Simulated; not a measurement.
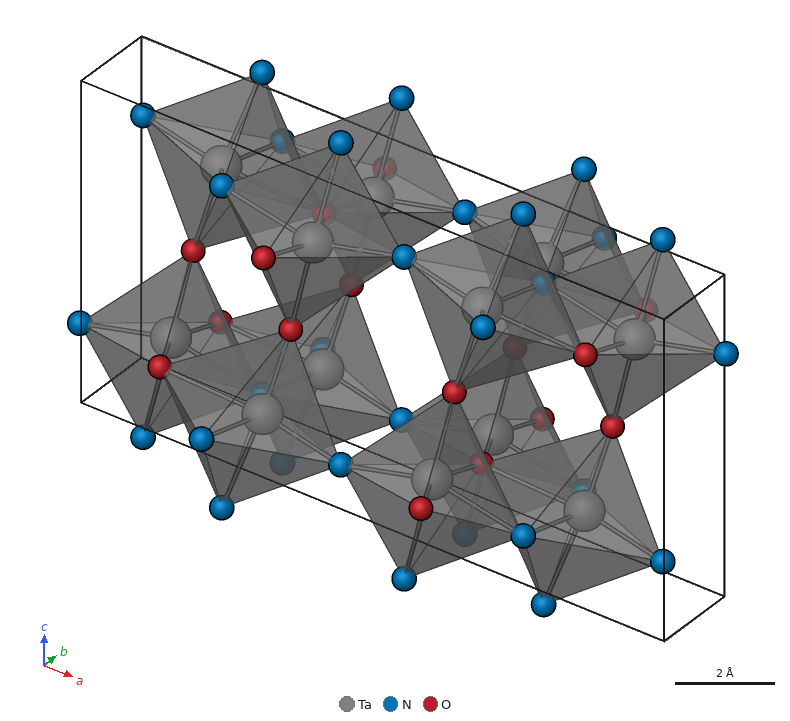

Shown here is a polyhedral view of the crystal, taken slightly off an axis. The lines enclose the conventional unit cell; boundary atoms appear with their images. Some atoms of the next cells are drawn as well.

TaNO, space group C2/m (No. 12), a = 13.062 Å, b = 3.857 Å, c = 6.722 Å, α = 90.00°, β = 107.68°, γ = 90.00°. Its origin is a structure listed in the Materials Project. Earlier steps of the study, as a rule a relaxation of our own, may have changed the cell and positions, so they can lie some per cent off the listed ones. An electronic-structure calculation with the program was run on it.

This one geometry was computed with an electronic-structure code (DFT, plane waves, PAW) at five levels of theory: r2SCAN, HSE06, PBE0, PBE and PBE with spin-orbit coupling. It was relaxed beforehand with r2SCAN.

Which level gives the highest pressure at this volume, and what does that say about its equilibrium volume?

Highest: PBE (4.7 GPa) and PBE with spin-orbit coupling (4.4 GPa), which points to the largest equilibrium volume. Lowest, with the smallest volume: HSE06 (-1.1 GPa) and PBE0 (-1.1 GPa). Levels within 0.5 GPa of each other can't be told apart.

How does the band gap change with the level of theory?

PBE with spin-orbit coupling: a gap of 2.28 eV, indirect; PBE: a gap of 2.29 eV, indirect; r2SCAN: a gap of 2.64 eV, indirect; HSE06: a gap of 3.40 eV, indirect; PBE0: a gap of 4.12 eV, indirect.

Collect the results in a table.

| level | cutoff (eV) | k-mesh of the run's cell | gap (eV) | pressure (GPa) |
| --- | --- | --- | --- | --- |
| r2SCAN | 500 | 8×8×4 | 2.64 | 0.0 |
| HSE06 | 420 | 4×4×2 | 3.40 | -1.1 |
| PBE0 | 420 | 4×4×2 | 4.12 | -1.1 |
| PBE | 420 | 8×8×4 | 2.29 | 4.7 |
| PBE with spin-orbit coupling | 420 | 8×8×4 | 2.28 | 4.4 |

Gaps are taken on the k-mesh, the band path or extra points of each run.

Timing: 5 timed runs behind this (inputs of 12 atoms) needed 17 to 69 s of wall time each (median 21 s), on one NVIDIA H100 GPU, with 2 threads of AMD EPYC 7R13 (Zen 3). Of these: r2SCAN single point, 17 s; PBE band structure, 18 s; PBE0 single point, 47 s; HSE06 single point, 69 s. The times give a sense of scale, and aren't a controlled comparison. The hosts were shared, so the times are rough. The program was a development build.
